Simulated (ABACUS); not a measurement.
**Energy of PtSe2 along an even scaling of the cell**

System: PtSe2 (3 atoms in the cell).
Method: Kohn-Sham DFT of a periodic cell, PBEsol, PseudoDojo NC SR 0.4.1 PBEsol standard, no spin polarisation (ABACUS 3.10.1).

The 7 runs differ only in the geometry, by an even scaling of the cell at fixed fractional positions. The structure derives from an entry of the Crystallography Open Database.

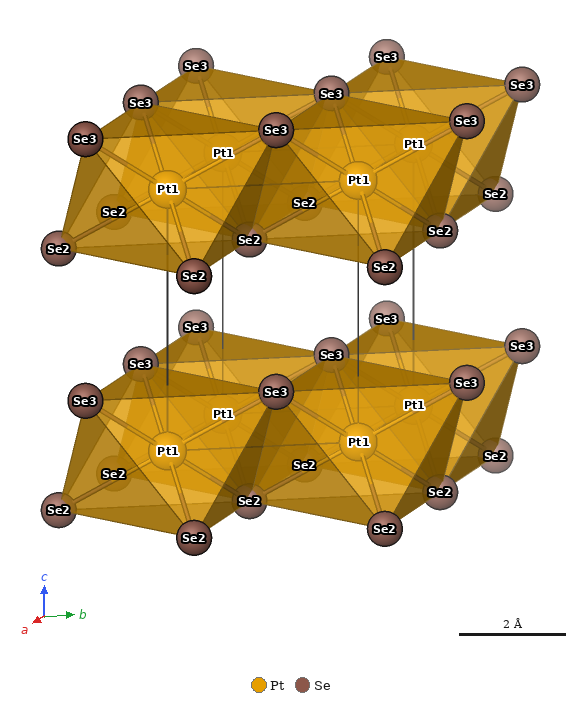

Figure 1. The structure of run 4 (polyhedral view of the cell of the calculation, seen slightly off an axis; polyhedra are completed across the faces of the cell; atoms are numbered from 1 in the order of the input). An atom can appear more than once, as a periodic image.

### The input of run 4
```
INPUT_PARAMETERS
suffix              PtSe2
calculation         scf
basis_type          pw
pseudo_dir          ./
symmetry            1
dft_functional      pbesol
ecutwfc             87
pseudo_rcut         7
nspin               1
nbands              30
ks_solver           dav
smearing_method     fd
smearing_sigma      0.00367493
scf_thr             1e-08
scf_nmax            100
mixing_type         broyden
mixing_beta         0.7
cal_force           1
cal_stress          1
kpar                4
```

### File STRU of run 4
```
ATOMIC_SPECIES
Pt 195.0840 Pt.upf
Se 78.9710 Se.upf

LATTICE_CONSTANT
1.8897261246

LATTICE_VECTORS
3.7240000000 0.0000000000 0.0000000000
-1.8620000000 3.2250786037 0.0000000000
0.0000000000 0.0000000000 5.0620000000

ATOMIC_POSITIONS
Direct

Pt
0.0
1
0.0000000000 0.0000000000 0.0000000000 1 1 1

Se
0.0
2
0.6666666667 0.3333333333 0.7500000000 1 1 1
0.3333333333 0.6666666667 0.2500000000 1 1 1
```

### File KPT of run 4
```
K_POINTS
0
Gamma
8 8 5 0 0 0
```

Command:
```bash
OMP_NUM_THREADS=1 mpirun -np 4 abacus > log
```

Run 6 differs from it as follows:
```diff
-3.7240000000 0.0000000000 0.0000000000
--1.8620000000 3.2250786037 0.0000000000
-0.0000000000 0.0000000000 5.0620000000
+3.7730056198 0.0000000000 0.0000000000
+-1.8865028099 3.2675187154 0.0000000000
+0.0000000000 0.0000000000 5.1286129021
```

### Results, with one run withheld

```tsv
run	volume per atom (Å³)	free energy per atom, from the lowest run given (meV)	pressure (GPa)
1	19.049	52.39	11.86
2	19.455	27.11	8.20
3	19.860	10.57	4.94
4	20.265	1.81	2.04
5	20.671	0.00	−0.56
6	21.076	?	?
7	21.481	14.24	−4.91
```

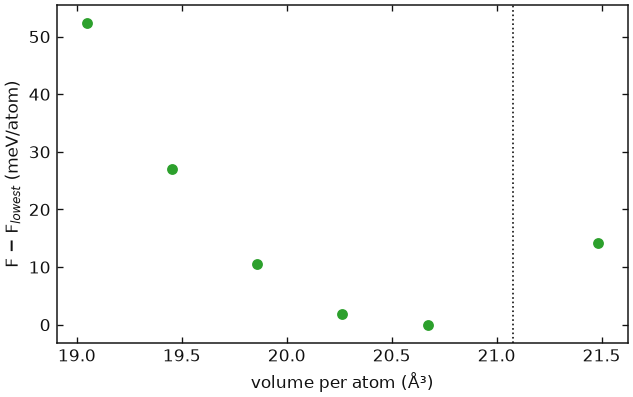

Figure 2. Free energy per atom of the runs given; the dotted line marks run 6.

Estimate the energy of run 6 from the others.

A cubic polynomial in V^(−2/3) (the Birch–Murnaghan form), fitted to the 6 runs given, misses them by at most 0.01 meV per atom. With x = V^(−2/3) − 0.13525 Å⁻², it reads F = 4.4161 + 4386.8 x + 1.0564e+06 x² + 2.9769e+06 x³ (meV per atom). At run 6 it gives 4.36 meV per atom, and the run itself gives 4.37. The slope of the fit gives a pressure −dF/dV of −2.86 GPa there, and the run prints −2.86 GPa. The fit has its minimum at 20.581 Å³ per atom, where V d²F/dV² gives 127 GPa. Cell shape and fractional positions are held, so this is the stiffness under even scaling; the relaxed bulk modulus wasn't computed and can be far lower in a crystal of layers, chains or molecules like this one.

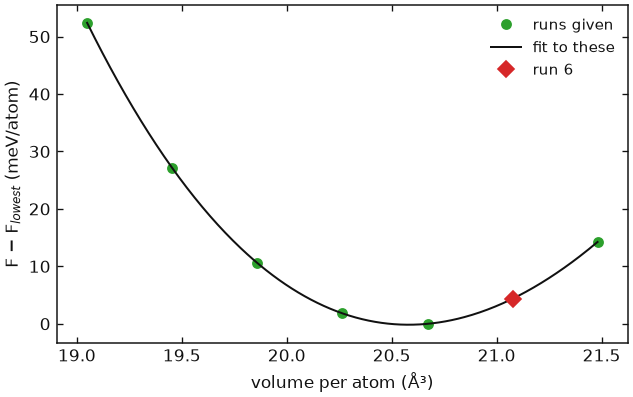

Figure 3. The fit and the withheld run.

### Some lines of the output (run 6)
```
[...]
 E_Fermi        0.9754752439         13.2720215749
 E_Fermi        0.9151548489         12.4513204975
 E_Fermi        0.9459493564         12.8703012668
 E_Fermi        0.9458278107         12.8686475518
 E_Fermi        0.9455316081         12.8646175087
 E_Fermi        0.9457196472         12.8671759128
 E_Fermi        0.9457101364         12.8670465120
 E_Fermi        0.9457087600         12.8670277838
 E_KS(sigma->0) -745.6391825657      -10144.9415349556
 E_Fermi        0.9457131093         12.8670869594
 final etot is -10144.944563 eV
 EFERMI = 12.867086959 eV
 TOTAL-PRESSURE: -28.621520 KBAR
 !FINAL_ETOT_IS -10144.9445629552446917 eV
```

Notes: Spin–orbit coupling is left out, which matters for Pt.

Wall time of the runs with 3 atoms in the input: PBEsol equation of state (6 runs), 30 to 37 s each; PBEsol single point, 43 s. They ran on 4 MPI ranks of Intel Xeon Platinum 8488C (Sapphire Rapids). Each time covers all that its run computed. The hosts were shared with other jobs.
